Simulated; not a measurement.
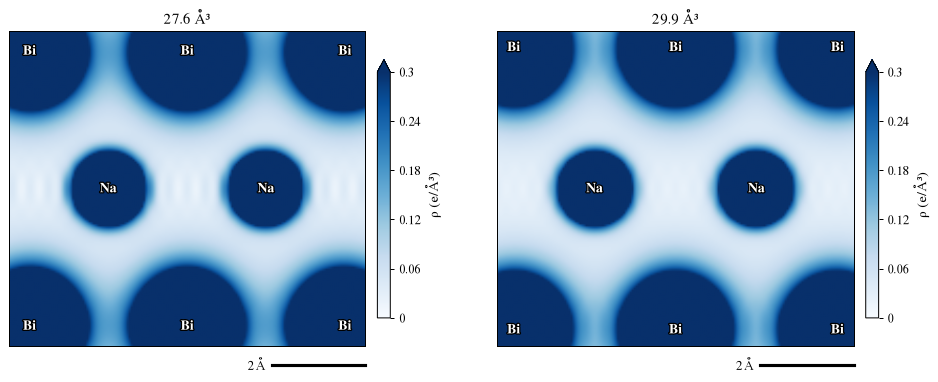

NaBi. The valence pseudo-density of cells scaled evenly to different volumes (given per atom above each panel), on the (011) plane of each (indices in the axes of the cell below), at one length scale and on one colour scale.

A structure from a database of computed crystals, not necessarily the ambient phase.

All numbers below come from Kohn-Sham DFT of a periodic cell, PBE, built-in PAW.

The largest cell:

```
Bi Na
1.0
     3.47199    0.00000    0.00000
     0.00000    3.47199    0.00000
     0.00000    0.00000    4.96260
Bi Na
1 1
Cartesian
  0.0000 0.0000 0.0000
  1.7360 1.7360 2.4813
```

| volume (Å³/atom) | Na–Bi contact in the plane (Å) | ρ at its midpoint (e/Å³) | pressure (GPa) | 
| --- | --- | --- | --- |
| 27.65 | 3.400 | 0.102 | 1.6 | 
| 28.22 | 3.423 | ? | ? | 
| 29.91 | 3.491 | 0.090 | −0.9 | 

Estimate the missing row, and compare with the calculation.

Over the known rows ln ρ falls by 1.38 per Å of Na–Bi distance (the line through the two), which gives 0.099 e/Å³ at 3.423 Å; the calculation gives 0.099 e/Å³. For the pressure, a straight line in volume between the neighbouring rows gives 1.0 GPa; the calculation gives 0.8.

Run times: 3 timed runs behind this (PBE single point; inputs of 2 atoms) took 3.4 to 3.6 s of wall time each, on one thread of Intel Xeon at 2.3 GHz. Launch command: `dft run input.yaml --threads 1 --pin off --max-ram 3584MiB --backend cpu --events-out ev --progress --plain --runs-dir out`. The hosts were shared with other jobs. The program was a development build.
